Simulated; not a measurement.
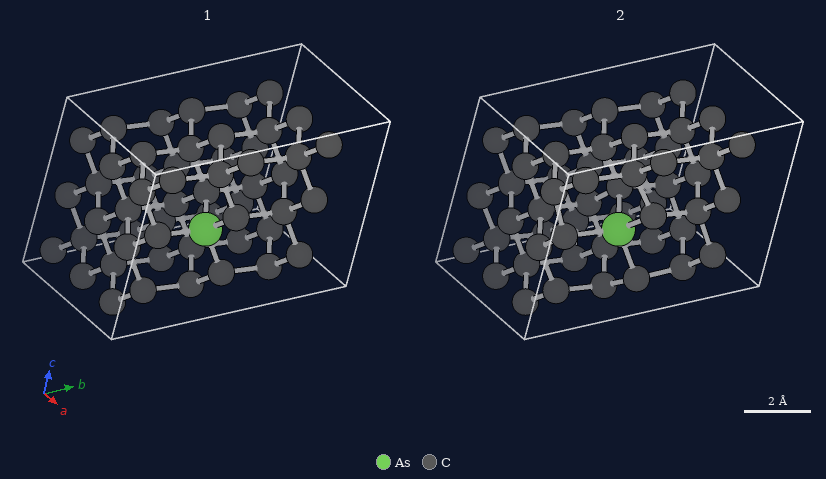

Two geometries of a defect cell of composition AsC53, drawn at one scale. One is the start of a relaxation, the other its converged end. A ball-and-stick model of the cell of the calculation (origin shifted), seen slightly off an axis.

Computed with DFT, PBE, plane-wave PAW, default files, scalar-relativistic. Set-up: plane-wave cutoff 420 eV; k-point mesh 3 × 3 × 3; occupations fermi dirac; smearing width 0.01 eV; collinear spin; atoms relaxed in a fixed cell; force threshold 0.03 eV/Å; at most 40 steps.

> Which one is relaxed?

Structure 2 is the relaxed one. The largest moves, 0.21 Å, are those of C atoms. As stays in place. The cell doesn't change. Near-neighbour distances that change, for instance: As–C 1.544 → 1.758 Å, C–C 1.544 → 1.504 Å. Bond angles that change, for instance: C–C–C 109.5° → 102.5°, As–C–C 109.5° → 103.0°, C–C–C 109.5° → 115.1°. After 3 accepted moves (4 points after the start) the energy has fallen by 6.577 eV per cell of the calculation. Largest force component: 9.8 eV/Å at the start, 0.016 eV/Å at the end. 1 step only repeated the SCF at the same geometry. The program noted that the starting moments weren't kept. Cost: 3.3 min on 1 thread of Arm Neoverse V2 (shared host), peak memory 1.1 GiB.

Limits of the set-up: the periodic images lie only 7.6 Å apart, so the values are limited by the cell's size.
